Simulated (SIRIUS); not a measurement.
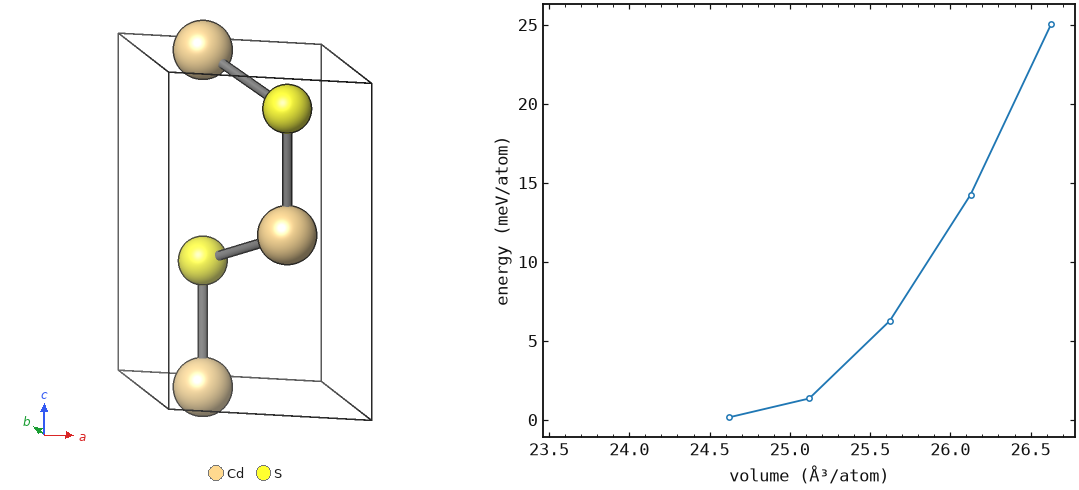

The picture above shows the energy against volume for CdS, space group P6_3mc (No. 186). The conventional cell is drawn beside the plot.

Starting cell:
```
Cd S
1.0
     4.15000    0.00000    0.00000
    -2.07500    3.59401    0.00000
     0.00000    0.00000    6.73700
Cd S
2 2
Direct
  0.66667 0.33333 0.50000
  0.33333 0.66667 0.00000
  0.66667 0.33333 0.87500
  0.33333 0.66667 0.37500
```

Method: all-electron LAPW DFT, no spin polarisation; energies at scaled volumes of the given cell, shape and fractions fixed, counted from the fit's minimum, third-order Birch-Murnaghan fit (SIRIUS 7.12.0). Level: PBEsol.

- k mesh: 7×7×4
- occupations: Fermi–Dirac
- smearing width: 0.05 eV
- potentials: all electron FP LAPW
- program settings: basis apw+lo standard, gk cutoff 3.58 1/bohr, pw cutoff 20 1/bohr

The points at volume 23.61 Å³/atom and 24.12 Å³/atom are left out of the plot. What values does the calculation give there?

| volume (Å³/atom) | energy (meV/atom) |
| --- | --- |
| 23.61 | 9.80 |
| 24.12 | 2.59 |

Keep in mind: the atomic fractions, and in a volume scan the shape, are frozen while scaling, which makes layered, chain and framework solids too stiff.

A run of the PBEsol equation of state behind this (4 atoms in its input) needed 19 min of wall time on one thread of Intel Xeon Platinum 8259CL (Skylake/Cascade Lake). The host was shared, so the time is rough.
